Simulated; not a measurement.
Consider TiRu.

```xyz
2
Lattice="3.0466 0.0000 -0.0002 0.0000 3.0461 0.0000 -0.0002 0.0000 3.0462" Properties=species:S:1:pos:R:3 pbc="T T T"
Ti    0.0000    0.0000    0.0000
Ru    1.5231    1.5231    1.5229
```

Space group Pm-3m; changed on purpose from its base cell (all Ti atoms moved 0.04 A in one direction; relaxed back); computed without spin polarisation.

All numbers below come from DFT PBEsol, scalar-relativistic, plane waves, PAW.

Question: What will maps of the valence pseudo-density and electron localisation function show?

Answer: Ti–Ru (2.64 Å): the density is about 0.35 e/Å³ at the midpoint; the ELF is about 0.30 at the midpoint: no shared electron pair shows on this line.

Question: Does the calculation give a band gap?

Answer: It has no gap at the Fermi level at this level of theory.

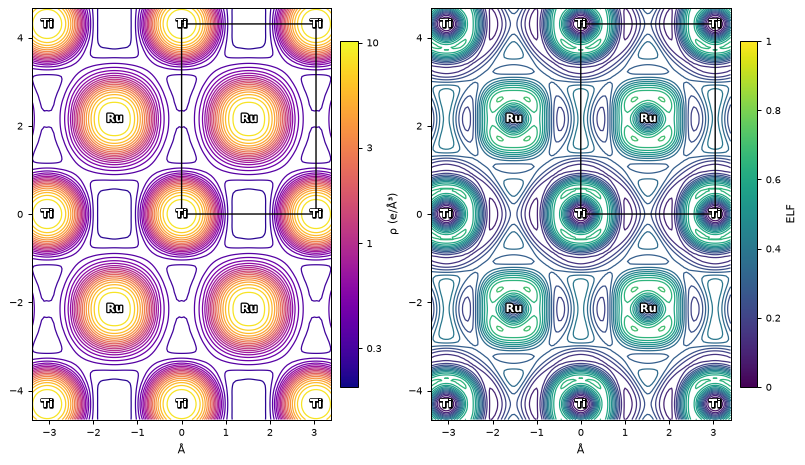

Computed valence pseudo-density and electron localisation function on the (101̄) plane of the conventional cell, in this order. 

Core electrons are frozen (PAW), and the valence fields are smoothed inside the atomic spheres.

The PBEsol cell relaxation behind this (2 atoms in its input) took 33 s (wall time) on 2 threads of AMD EPYC 9R45 (Zen 5), with a peak memory of 0.83 GiB. Launch command: `dft run input.yaml --threads 2 --pin off --max-ram 5120MiB --backend cpu --events-out ev --progress --plain --runs-dir out`. The host was shared, so the time is rough. The program was a development build.
